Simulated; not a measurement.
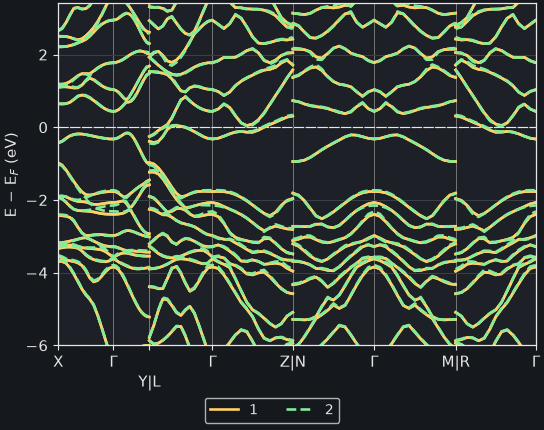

Band structures of WP₂, space group C2/m, 6 atoms in the primitive cell (a = 4.54 Å, b = 4.54 Å, c = 7.47 Å, α = 117.36°, β = 117.36°, γ = 40.88°), by two methods on the same cell. Each is counted from its own Fermi level.

> Which curve is which? The methods: PBEsol, PBEsol+SOC.

1 is PBEsol+SOC; 2 is PBEsol. PBEsol+SOC gives a metal and PBEsol gives a metal. Spin-orbit coupling splits levels that are degenerate without it.

Settings. PBEsol+SOC: built-in PAW, spin-orbit coupling, no magnetisation, 9×9×4 k mesh, 420 eV cutoff, Fermi-Dirac smearing of 0.05 eV. PBEsol: built-in PAW, no spin polarisation, no spin-orbit coupling, 9×9×4 k mesh, 420 eV cutoff, Fermi-Dirac smearing of 0.05 eV.

In reduced coordinates of the cell that was run, X is (0.5, 0.5, −0.5), Y is (0, 0, 0.5), L is (0.5, 0.5, 0), Z is (0, −0.5, 0), N is (0.5, 0, −0.5), M is (0, −0.5, 0.5) and R is (0.5, 0, 0). Bands are joined in order of energy. The PAW data sets were made with another functional.

Wall time of the runs with 6 atoms in the input: PBEsol band structure, 16 s on 2 threads of Arm Neoverse V1; PBEsol band structure with spin-orbit coupling, 38 s on 2 threads of AMD EPYC 9R45 (Zen 5). Each time covers all that its run computed. The hosts were shared, so the times are rough. The program was a development build.
